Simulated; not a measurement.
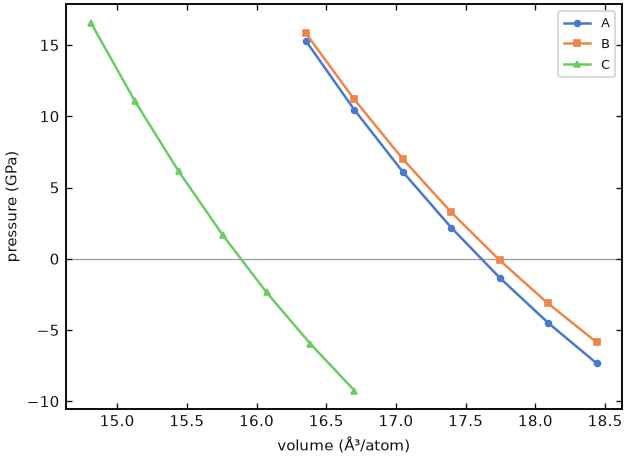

The plot gives the computed pressure against volume, with one curve for each compound, for NbAs, TaAs and TaP (all in space group I4_1md (No. 109)). The labels are replaced by letters.

Method: all-electron LAPW DFT, no spin polarisation; energies at scaled volumes of the given cell, shape and fractions fixed, counted from the fit's minimum, third-order Birch-Murnaghan fit. Level: PBE.

```tsv
setting	value
k mesh	11×11×11
occupations	Fermi–Dirac
smearing width	0.05 eV
potentials	all electron LAPW, scalar relativistic
```

### Which letter stands for which compound?

A: TaAs; B: NbAs; C: TaP.

Note: the atomic fractions, and in a volume scan the shape, are frozen while scaling, which makes layered, chain and framework solids too stiff.

Timing: 3 timed runs behind this (PBE equation of state; inputs of 4 atoms) took 16 to 35 min of wall time each, on 2 threads of Arm Neoverse V1. The hosts were shared with other jobs. The program was a development build.
